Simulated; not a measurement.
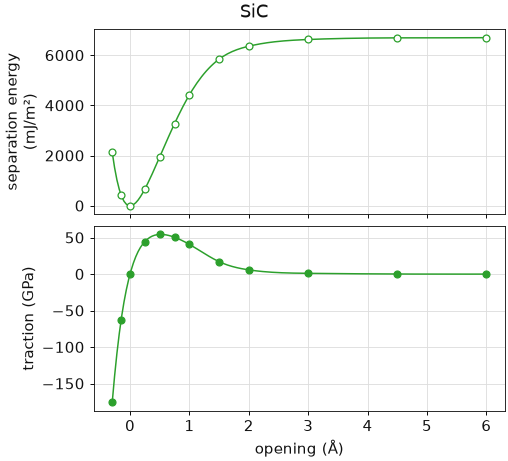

**Figure.** Separation energy and traction against opening for SiC, space group P6_3mc (No. 186).

The energy levels off at about 6700 mJ/m², the work of separating the two rigid halves, or 3350 mJ/m² for each new face on average. The energy rises on both sides of the starting structure, which is therefore the lowest of these points. The separation energy is 2136.5 mJ/m² at opening −0.30 Å and 6703.0 mJ/m² at 6.00 Å; the lowest computed point is at opening 0.00 Å (0.0 mJ/m²). The traction goes from −176 GPa at opening −0.30 Å to 0 GPa at 6.00 Å, not monotonically, with a high of 54 GPa at 0.50 Å. The greatest sampled traction is 54.4 GPa.

How it was computed, with an electronic-structure code: rigid opening of a crystal across a plane by lengthening cell vector c along the normal, one cut a cell, unrelaxed, by plane-wave density functional theory with PAW datasets, free energies less that of the undisturbed cell; scalar-relativistic. Level: r2SCAN, no spin polarisation.

wave cutoff 500 eV; k mesh 7×5×2; occupations Gaussian; smearing width 0.05 eV; k shift (0, 0, 0) (mesh steps); start relaxed; height of the cut 0 (fraction of cell vector c).

Starting cell:
```
CELL_PARAMETERS angstrom
1.53760 -2.66320 0.00000
0.00000 0.00000 -5.04817
9.22559 5.32639 0.00000
ATOMIC_POSITIONS crystal
Si 0.50000 0.99540 0.83333
Si 0.00000 0.99540 0.08333
Si 0.50000 0.99540 0.33333
Si 0.00000 0.99540 0.58333
Si 0.00000 0.49540 0.91667
Si 0.50000 0.49540 0.16667
Si 0.00000 0.49540 0.41667
Si 0.50000 0.49540 0.66667
C 0.50000 0.61960 0.83333
C 0.00000 0.61960 0.08333
C 0.50000 0.61960 0.33333
C 0.00000 0.61960 0.58333
C 0.00000 0.11960 0.91667
C 0.50000 0.11960 0.16667
C 0.00000 0.11960 0.41667
C 0.50000 0.11960 0.66667
```

Limits of the calculation: odd k mesh can miss points on the zone edge.

Run times: 12 of the runs behind this (r2SCAN single point; inputs of 16 atoms) needed 17 to 34 s of wall time each (median 25 s), on 2 threads of Arm Neoverse V2. Launch command: `dft run input.yaml --threads 2 --pin off --max-ram 5120MiB --backend cpu --events-out ev --progress --plain --runs-dir out`. The hosts were shared, and the program was a development build.
